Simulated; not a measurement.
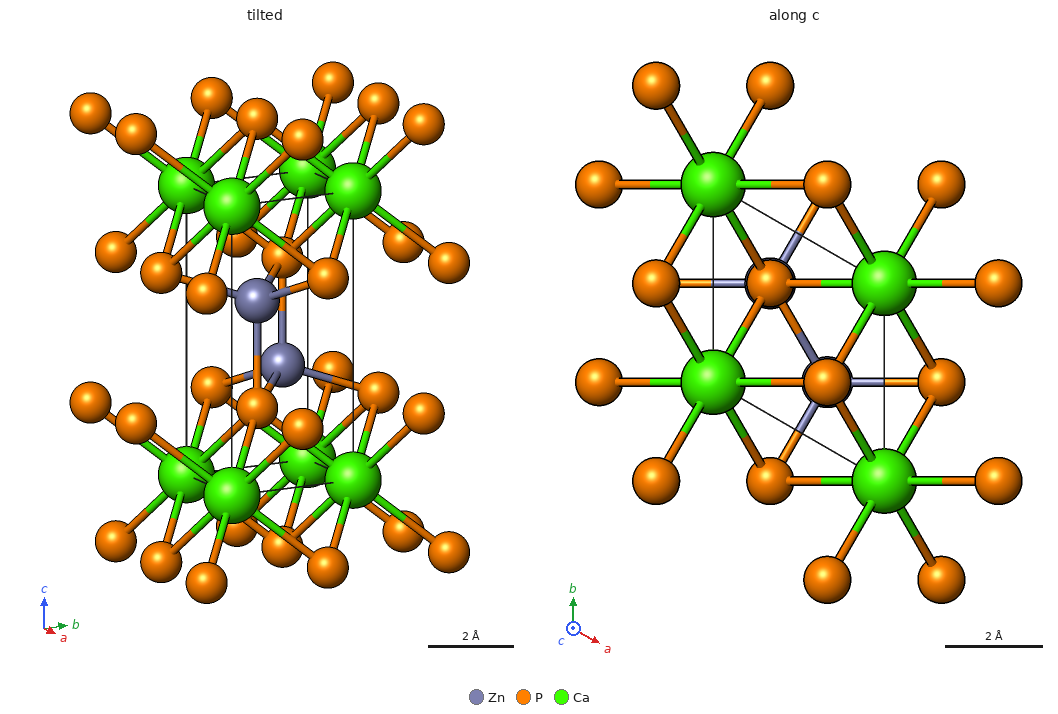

Drawn in the ball-and-stick manner and seen slightly off an axis and along the c axis. The edges of the conventional unit cell are marked. A few atoms beyond the faces are included.

The composition is CaZn₂P₂.

Which known structure type is this?

Answer. CaAl₂Si₂ type.

Which atoms are bonded to Ca?

Answer. Six P in an octahedral arrangement at about 3.0 Å.

What is the topology of the bonding, in broad terms?

Answer. With all bonds counted the structure is a three-dimensional framework. Leaving out the bonds to Ca, what remains is ZnP layers parallel to (001).

Note that this is a structure as deposited in the Crystallography Open Database, scaled to 102.8 % of the listed volume, and that it hasn't been relaxed. The program was used for an electronic-structure calculation on it.

Time and hardware: the run behind this (5 atoms in its input) took 55 s on one thread (processor not recorded). The program was a development build.
